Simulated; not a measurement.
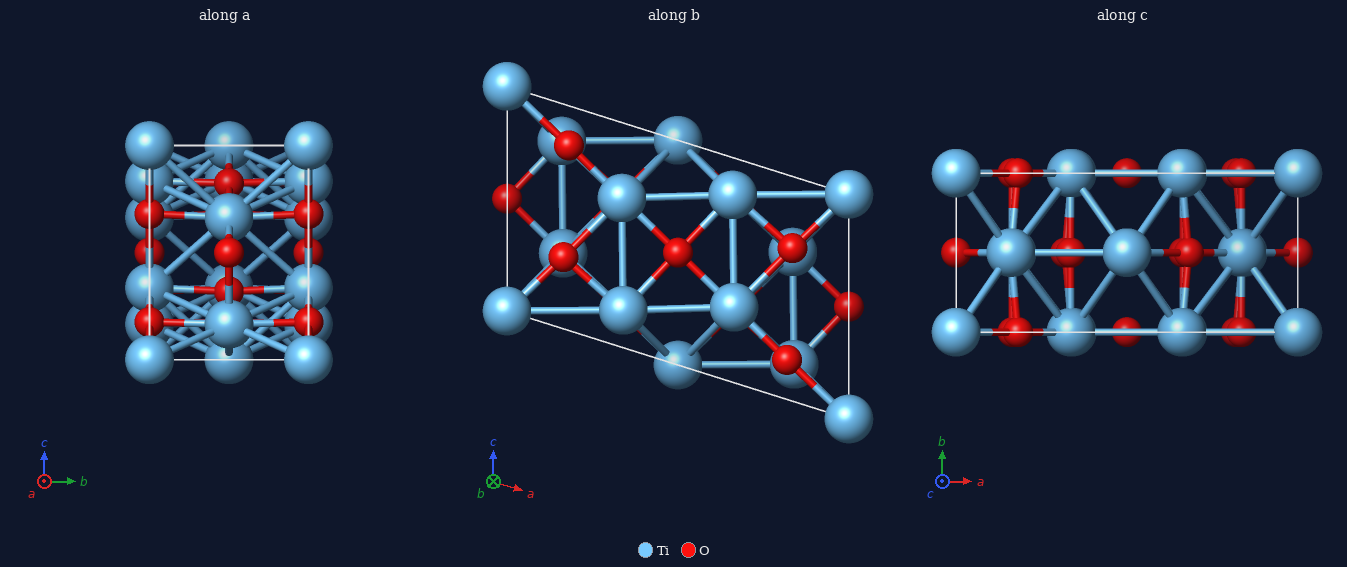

Shown here is a ball-and-stick view of the crystal, taken along the a axis, along the b axis and along the c axis. The parallelepiped is the conventional unit cell.

Lattice: a = 9.34 Å, b = 4.14 Å, c = 5.85 Å, α = 90.00°, β = 107.53°, γ = 90.00°.

The composition is TiO.

### What kind of lattice is this?

Base-centred monoclinic.

### Space group?

C2/m (No. 12).

Starting structure: a structure as deposited in the Crystallography Open Database. Earlier steps of the study, as a rule a relaxation of our own, may have changed the cell and positions, so they can lie some per cent off the listed ones. It was set up as input for a calculation with the program.

Run time: a run of the r2SCAN+U single point behind this was stopped at its time limit after 2.9 min of wall time on 2 threads of Intel Xeon 6975P-C (Granite Rapids). Shared host; development build.
